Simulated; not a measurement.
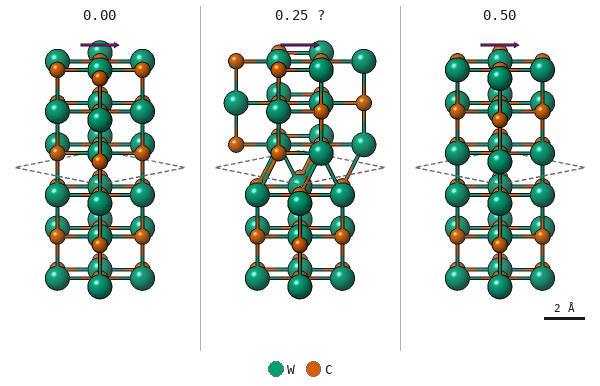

A scan of crystalline WC (Fm-3m): the crystal above a cut along the (0 0 1) plane of the conventional cell (between a plane of C/W below and one of C/W above, 2.17 Å apart) is slid rigidly by fractions of an in-plane lattice vector 4.35 Å long (a generalised stacking fault). One cut stands in each cell, which starts 8.7 Å high; nothing is relaxed, and the dashed outline marks the cut, the arrow on top the direction of slip. Style: ball-and-stick. Shown: the layers on both sides of the cut, from the side, nearly along the cut plane.

All numbers below come from DFT PBEsol, scalar-relativistic, plane waves, PAW. Settings: plane-wave cutoff 420 eV; k-point mesh 19 × 19 × 7; occupations gaussian; smearing width 0.15 eV; no spin polarisation. Energies (free energies at the smearing named) are counted from the relaxed crystal.

| slip (fraction of the lattice vector) | γ (mJ/m²) |
| --- | --- |
| 0.0000 | 0 |
| 0.0833 | 174 |
| 0.1667 | 1048 |
| 0.2500 | ? |
| 0.3333 | 5254 |
| 0.4167 | 6596 |
| 0.5000 | 7028 |

Fill in the missing row.

Answer. A straight line between the two neighbours gives 3151 mJ/m². A cubic through the four nearest rows (0.0833, 0.1667, 0.3333, 0.4167) gives, with Lagrange weights, (−0.1664)(174) + (0.6664)(1048) + (0.6664)(5254) + (−0.1664)(6596) = 3073 mJ/m². The calculation gives 3127 mJ/m², so the cubic is 54 mJ/m² too low and the straight line 24 mJ/m² too high, as the curve bends upwards here.

The whole profile:

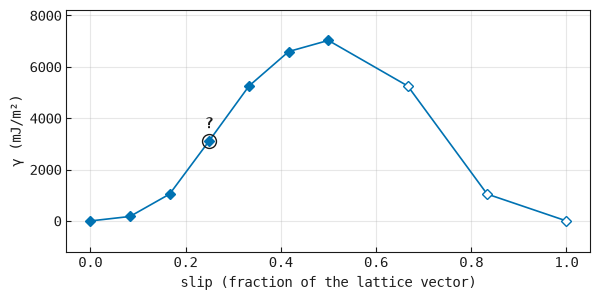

Cost: 7 of the runs behind this (PBEsol single point; inputs of 8 atoms) took 27 to 87 s of wall time each (median 59 s), on 2 threads of Arm Neoverse V2. Launch command: `dft run input.yaml --threads 2 --pin off --max-ram 5120MiB --backend cpu --events-out ev --progress --plain --runs-dir out`. The hosts were shared, so the times are rough. The program was a development build.
